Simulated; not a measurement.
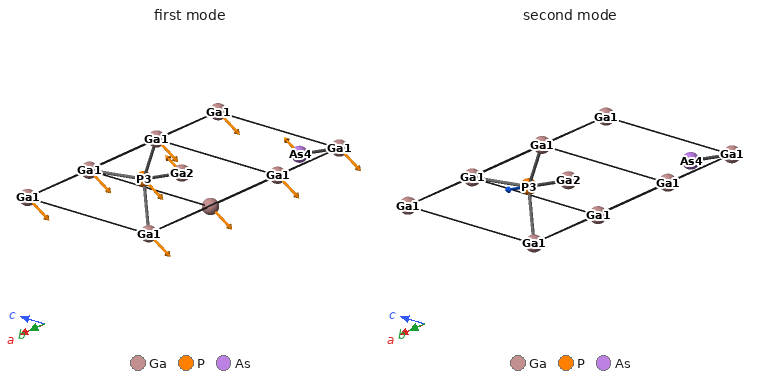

The system is Ga2AsP (R3m, No. 160; 4 atoms in the cell); the picture shows the reference structure; its two panels give the patterns of the first and the second mode as arrows. The energy is mapped over two normal modes frozen in (zone-centre modes of the 4-atom cell of this scan). First axis: amplitude of mode 4 (69 cm⁻¹), largest displacement. Second axis: amplitude of mode 12 (338 cm⁻¹), largest displacement. Nothing is relaxed (the cell and all other modes fixed). The scan uses a 5 × 5 grid; 15 points were computed and 10 follow by symmetry. Points are written as (first, second). Energies are in eV per cell, from the lowest grid point. The calculation used DFT PBE, scalar-relativistic, plane waves, PAW. Settings: cutoff 420 eV, k-mesh 9×9×9, gaussian smearing 0.05 eV, no spin polarisation.

Its coordinates:

```yaml
crystal:
  lattice:
    - [1.98836, 1.14798, 6.49801]
    - [-1.98836, 1.14798, 6.49801]
    - [0.00000, -2.29597, 6.49801]
  atoms:
    - { symbol: Ga, position: [0.99746, 0.99746, 0.99746] }
    - { symbol: Ga, position: [0.50263, 0.50263, 0.50263] }
    - { symbol: P, position: [0.62505, 0.62505, 0.62505] }
    - { symbol: As, position: [0.12486, 0.12486, 0.12486] }
```

Range: amplitude of mode 4 (69 cm⁻¹), largest displacement from −0.46 to 0.46 Å; amplitude of mode 12 (338 cm⁻¹), largest displacement from −0.193 to 0.193 Å.

**What will the energy surface look like?**

The lowest grid point is at (0.00 Å, 0.000 Å). No other kind of well shows on this grid. The highest grid point, (−0.46 Å, 0.193 Å), lies 0.591 eV above the lowest.

```tsv
second ↓, first →	−0.46	−0.23	0.00	0.23	0.46
0.193	0.591	0.322	0.232	0.322	0.591
0.097	0.427	0.154	0.066	0.154	0.427
0.000	0.332	0.078	0.000	0.078	0.332
−0.097	0.337	0.137	0.085	0.137	0.337
−0.193	0.482	0.390	0.387	0.390	0.482
```

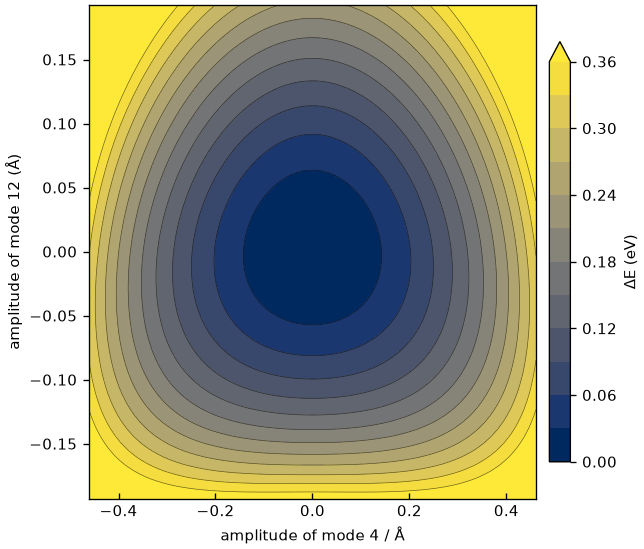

In the figure: filled contours, one colour for all values above the top of the scale. Between grid points the surface is interpolated.

Time for the 15 points that were run: 10 min on 1 thread of Intel(R) Xeon(R) Platinum 8488C (Sapphire Rapids), on a shared host.

PAW datasets: the set soft_1.
